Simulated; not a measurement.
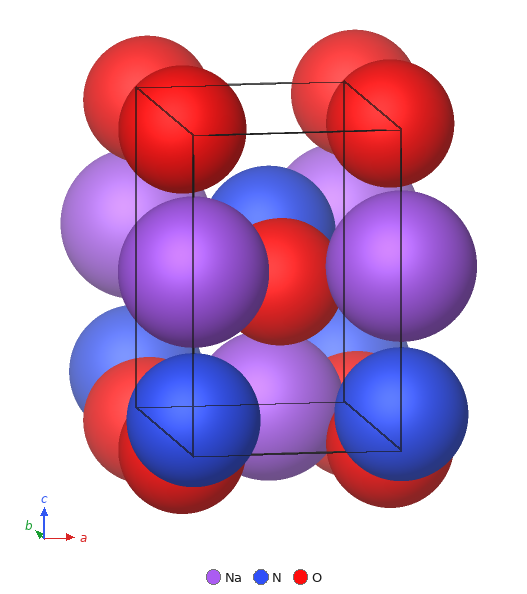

Structure drawing (space-filling), viewed slightly off an axis. The outline marks the conventional unit cell.

NaNO₂, space group Imm2 (No. 44), a = 3.659 Å, b = 5.475 Å, c = 5.616 Å, α = 90.00°, β = 90.00°, γ = 90.00°. Provenance: a structure as deposited in the Crystallography Open Database. Earlier steps of the study may have refined or changed the cell and positions. A calculation with the program used it as input.

This one geometry was computed with an electronic-structure code (DFT, plane waves, PAW) at three levels of theory: r2SCAN, PBE and PBEsol.

**Which level gives the highest pressure at this volume, and what does that say about its equilibrium volume?**

Highest: PBE (0.0 GPa), which points to the largest equilibrium volume. Lowest, with the smallest volume: r2SCAN (-3.1 GPa). Levels within 0.5 GPa of each other can't be told apart.

**How does the band gap change with the level of theory?**

PBEsol: a gap of 2.47 eV, indirect; PBE: a gap of 2.50 eV, indirect; r2SCAN: a gap of 2.90 eV, indirect.

**Collect the results in a table.**

| level | cutoff (eV) | k-mesh of the run's cell | gap (eV) | pressure (GPa) |
| --- | --- | --- | --- | --- |
| r2SCAN | 500 | 8×8×8 | 2.90 | -3.1 |
| PBE | 420 | 8×8×8 | 2.50 | 0.0 |
| PBEsol | 420 | 8×8×8 | 2.47 | -2.2 |

Gaps are taken on the k-mesh, the band path or extra points of each run.

Wall times with 4 atoms in the input: PBE single point, 2.1 min; PBEsol single point, 2.2 min; r2SCAN single point, 2.9 min. They ran on one thread of Intel Xeon Platinum 8259CL (Skylake/Cascade Lake). Launch command: `dft run input.yaml --threads 1 --pin off --max-ram 2560MiB --backend cpu --events-out ev --progress --plain --runs-dir out`. This isn't a like-for-like benchmark. The hosts were shared with other jobs. The program was a development build.
